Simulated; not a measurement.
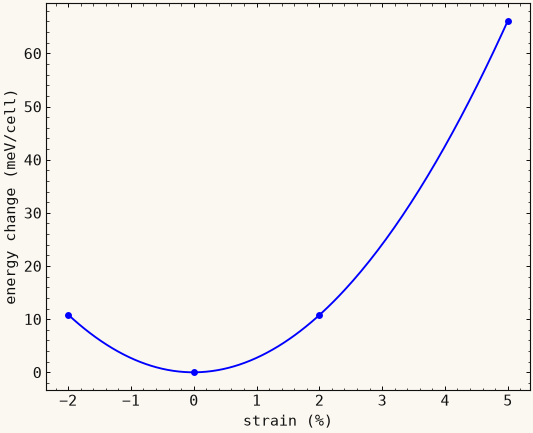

Method: a free-standing sheet under strain in its plane, atoms relaxed at each strain, energy counts from the given unstrained cell, the sheet is isolated along c, plane waves with PAW datasets, Γ-centred k mesh. Level: PBE with D3(BJ), no spin polarisation.

```tsv
setting	value
wave cutoff	420 eV
k mesh	12×12×1
occupations	Gaussian
smearing width	0.02 eV
boundary	isolated
strain kind	along y
```

Structure:
```xyz
3
Lattice="3.7069 0.0000 0.0000 -1.8534 3.2102 0.0000 0.0000 0.0000 31.1216" Properties=species:S:1:pos:R:3 pbc="T T T"
Se    1.8535    1.0701   14.2360
Pt    0.0000    0.0000   15.5608
Se    0.0000    2.1401   16.8856
```

Energy change against strain for PtSe₂ (a slab or sheet, periodic in two directions).

The energy rises on both sides of the starting structure, which is therefore the lowest of these points. The energy change is 10.86 meV/cell at strain −2 % and 66.09 meV/cell at 5 %; the lowest computed point is at strain 0 % (0.00 meV/cell), and no other minimum shows.

Note: xc potential rough in thin density.

One of the inputs:
```
crystal:
  lattice:
    - [3.7068661351, 0.0, 0.0]
    - [-1.8534330675, 3.2744450462, 0.0]
    - [0.0, 0.0, 31.1216233429]
  atoms:
    - { symbol: Se, position: [0.6666666667, 0.3333333333, 0.4574342816] }
    - { symbol: Pt, position: [0.0, 0.0, 0.5] }
    - { symbol: Se, position: [0.3333333333, 0.6666666667, 0.5425657184] }
  periodic: [true, true, false]
basis:
  ecutwfc: 420
kpoints:
  mp_grid: { grid: [12, 12, 1] }
  band_path:
    path:
      - [0, 0, 0]
      - [0.5, 0, 0]
      - [0.3333333333333, 0.3333333333333, 0]
      - [0, 0, 0]
    npoints: 8
hamiltonian:
  xc: pbe
  dispersion: d3bj
scf:
  occupations: { method: gaussian, width: 0.02 }
output:
  forces: true
  stress: true
  eigenvalues: true
  write_density: true
  write_potential: true
  elf: true
  volumetric_format: npy
relax:
  adjacent_minimum: "off"
  f_tol: 0.01
  max_steps: 40
```

Launched with:
```bash
dft run input.yaml --threads 2 --pin off --max-ram 5120MiB --backend cpu --events-out ev --progress --plain --runs-dir out
```

Wall times with 3 atoms in the input: PBE+D3(BJ) relaxation (3 runs), 58 to 67 s each on 2 threads of Arm Neoverse V2; PBE+D3(BJ) cell relaxation, 72 s on 2 threads of Arm Neoverse N1. Each time covers all that its run computed. The hosts were shared, and the program was a development build.
